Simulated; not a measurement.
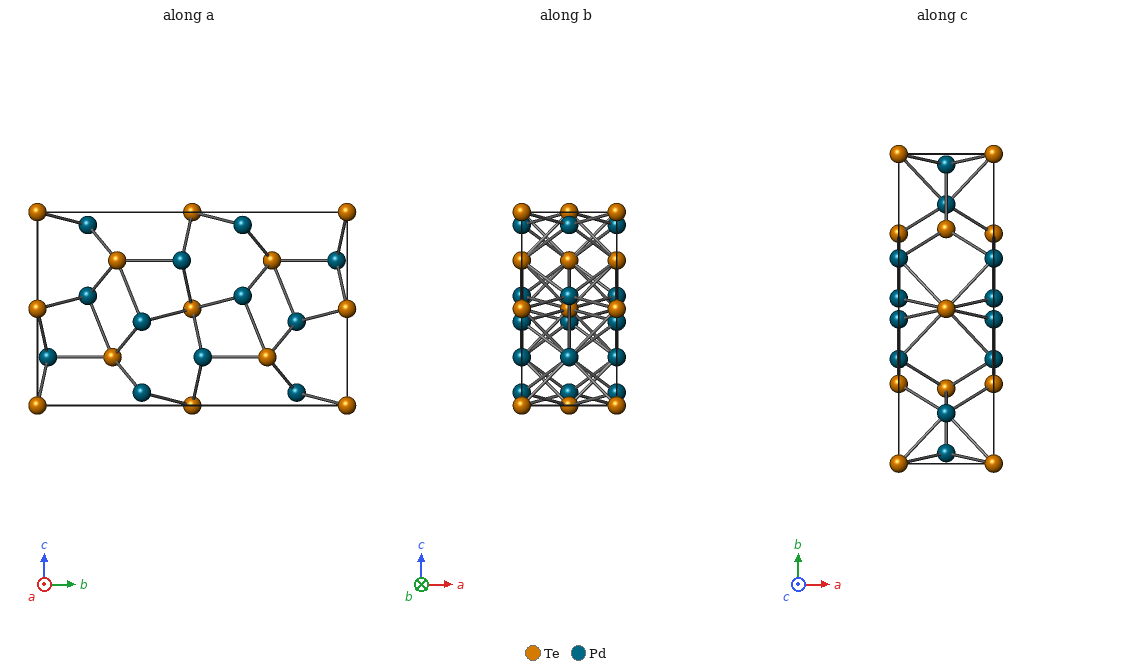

The figure gives a ball-and-stick picture of the atoms, viewed along the a axis, along the b axis and along the c axis. One conventional unit cell is framed, with atoms on its boundary repeated.

The composition is Te$_{2}$Pd$_{3}$.

**What lies around Pd?**

Each Pd has five Te. Not all metal-metal contacts are counted.

**In how many dimensions do the bonds extend?**

The bonds build a three-dimensional framework.

Starting structure: a structure listed in the Materials Project. The structure drawn was relaxed with DFT PBE, scalar-relativistic, plane waves, PAW.

A run of the PBE cell relaxation behind this took 4.7 min of wall time on 4 threads of Intel Xeon Platinum 8259CL (Skylake/Cascade Lake). Shared host; development build.
